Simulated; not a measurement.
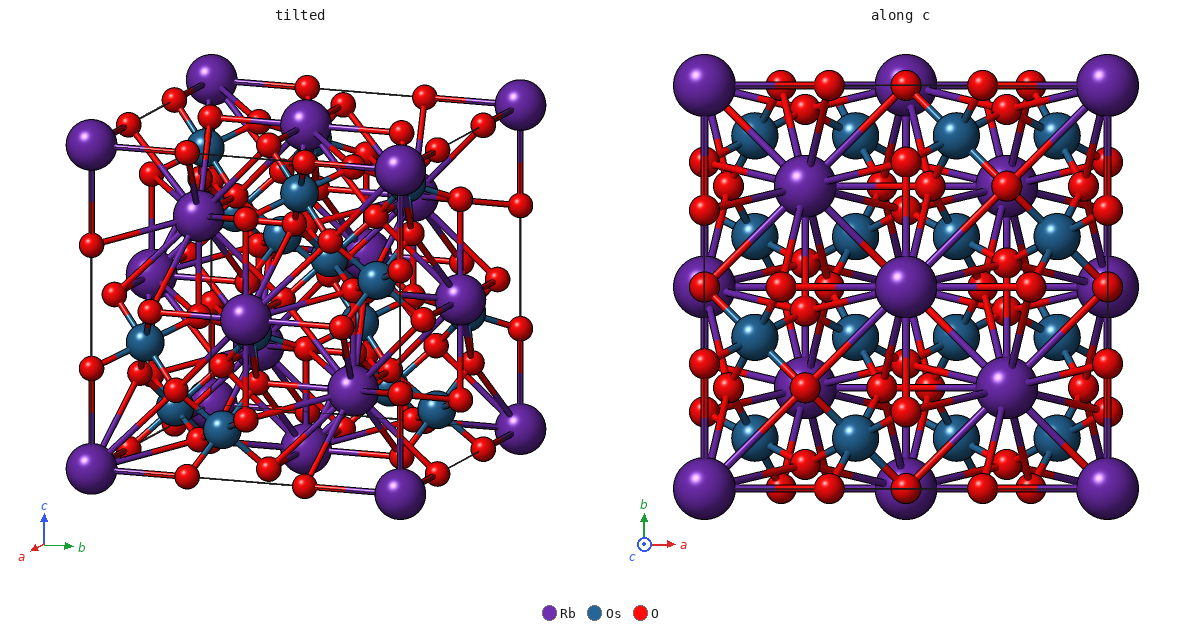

The figure gives a ball-and-stick picture of the atoms, viewed slightly off an axis and along the c axis. The parallelepiped is the conventional unit cell. Cell: a = 10.152 Å, b = 10.152 Å, c = 10.152 Å, α = 90.00°, β = 90.00°, γ = 90.00°.

What structure is drawn here?

- Chemical formula RbOs$_{2}$O$_{6}$.
- Space group: Fd-3m (No. 227). Lattice: face-centred cubic.
- The cell comprises 8 formula units: 8 Rb, 16 Os, 48 O.
- Rb bonds to 18 O at about 3.1 to 3.6 Å. Os bonds to six O in an octahedral arrangement at about 1.9 Å. About every O there are three Rb and two Os in a distorted trigonal bipyramidal arrangement (about 3.1 to 3.6 Å to Rb, 1.9 Å to Os).
- The bonds build a three-dimensional framework.

Origin of the cell: a structure listed in the Materials Project. Earlier steps of the study may have refined or changed the cell and positions. The program was used for an electronic-structure calculation on it.

Cost: the run behind this (18 atoms in its input) needed 8.3 min (wall time) on one thread of Arm Neoverse V1. Launch command: `dft run input.yaml --threads 1 --pin off --max-ram 2560MiB --backend cpu --events-out ev --progress --plain --runs-dir out`. The host was shared, and the program was a development build.
